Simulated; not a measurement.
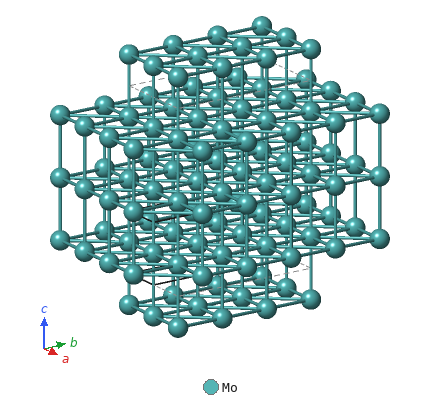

Mo (space group P6/mmm, No. 191). Coordinates: coordinates from a relaxation with DFT PBE, scalar-relativistic, plane waves, PAW.

Bonds are taken as Mo–Mo below 3.1 Å. Atoms with one bond or none are removed and atoms with two bonds are replaced by edges, until no such atom is left.

What kind of net remains, and which atoms are its nodes?

A uninodal 8-connected, three-periodic net: Mo is an 8-connected node.

Name the underlying net.

It is the hex net, known from the primitive hexagonal lattice.

Is the net interpenetrated?

It is a single net, without interpenetration.

Give the point symbol of each node (shortest cycle at each angle).

Mo: 3⁶·4¹⁸·5³·6.

Give the first six terms of the coordination sequence (nodes one, two, three … edges away).

Mo: 8, 26, 56, 98, 152, 218.

The simplified net, drawn on the atoms' positions. Nodes are coloured by element. Edges to nodes outside the piece are drawn as stubs.

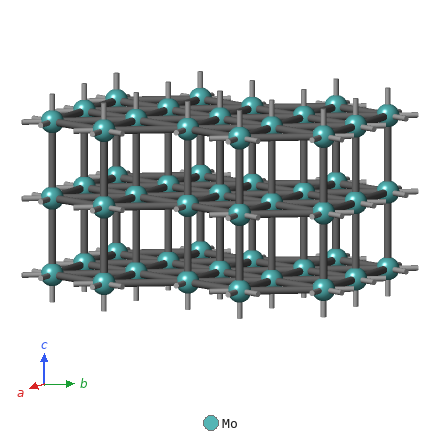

Run time: a run of the PBE cell relaxation behind this took 29 s (wall time) on one thread of Intel Xeon Platinum 8488C (Sapphire Rapids), with a peak memory of 0.4 GiB. The host was shared with other jobs. The program was a development build.
